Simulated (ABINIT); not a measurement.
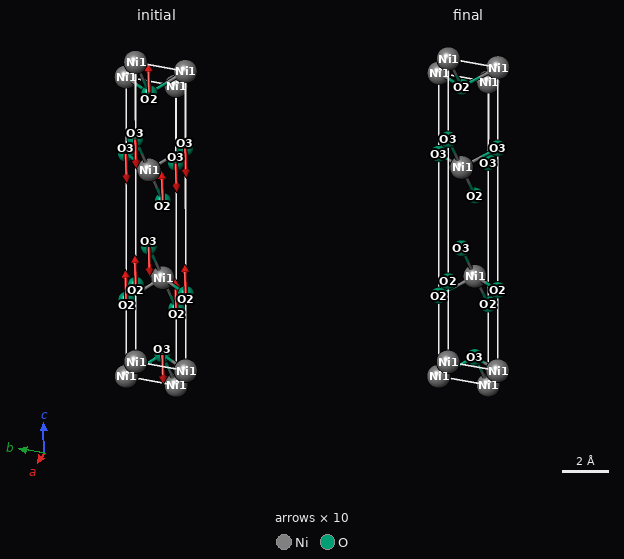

The structure of crystalline NiO₂ (set up in C2/m) before (left) and after (right) a relaxation, at one scale. The red arrows give the displacements (the part carried along by the change of the cell is left out), magnified 10 times.

The picture is a ball-and-stick view of the larger cell on standard axes (3 times the calculation's cell), seen from a free direction.

The run lets cell and atoms move.

Method: Kohn-Sham DFT of a periodic cell, PBEsol, PseudoDojo NC SR PBEsol v0.4.1 standard (ABINIT).

Input
```
pp_dirpath "./"
pseudos "Ni.upf, O.upf"

acell 3*1.0 Angstrom
rprim
     2.4377000000    -1.4070500000     0.0000000000
     2.4377000000     1.4070500000     0.0000000000
    -1.6073222799     0.0000000000     4.5253057372
ntypat 2
znucl 28 8
natom 3
typat 1 2 2
chkprim 0
chksymtnons 0
tolsym 1.0e-6
xred
            0.0            0.0            0.0
   0.2620000000   0.2620000000   0.7690000000
   0.7380000000   0.7380000000   0.2310000000

ecut 49.0
ecutsm 0.5

kptopt 1
ngkpt 8 8 4
nshiftk 1
shiftk 0.0 0.0 0.0

ixc -116133

nband 20
occopt 3
tsmear 0.05 eV

nsppol 2
spinat
     0.0000000000     0.0000000000     1.0000000000
     0.0000000000     0.0000000000     0.0000000000
     0.0000000000     0.0000000000     0.0000000000

nstep 80
tolvrs 1.0e-12

iomode 3
prteig 0
prtebands 0
prtwf 0
prtden 0

ionmov 2
optcell 2
ntime 50
tolmxf 2.0e-5
dilatmx 1.08
```

Launched with:
```bash
mpirun --bind-to none -np 4 abinit run.abi > log 2>&1
```

Q: Summarise the run.

A: The run was cut off at its time limit before the relaxation converged, so the last structure is only a point on the way. The largest moves relative to the cell, 0.14 Å, are those of O2 and O3. O3 goes along −c. Ni stays in place. The drawn cell changes as follows: a = b 2.815 → 2.792 Å (−0.8 %), c 13.576 → 13.763 Å (+1.4 %), α 90.2° → 90.6°, β 89.8° → 89.4°; the volume changes by −0.2 %. Some distances before and after: Ni1–O2 1.952 → 1.859 Å, Ni1–O2 (another image) 1.922 → 1.856 Å. Bond angles that change, for instance: Ni1–O3–Ni1 93.2° → 97.4°, O2–Ni1–O2 93.2° → 97.4°, O2–Ni1–O3 86.8° → 82.6°. The space group stays C2/m (No. 12). After 8 geometry steps the energy has fallen by 100 meV per atom. Largest force component: 2.1 eV/Å at the start, 0.094 eV/Å at the end. Pressure: −17.58 GPa at the start and 0.38 GPa at the end.

Limits of the set-up: without a dispersion correction the spacing of layers or molecules that only dispersion holds together is unreliable; only the magnetic order of this start and cell was tried (total moment 0.0 μB per cell).

The PBEsol cell relaxation behind this (3 atoms in its input) was stopped at its time limit after 25 min of wall time on 4 MPI ranks of Arm Neoverse V1. The host was shared, so the time is rough.
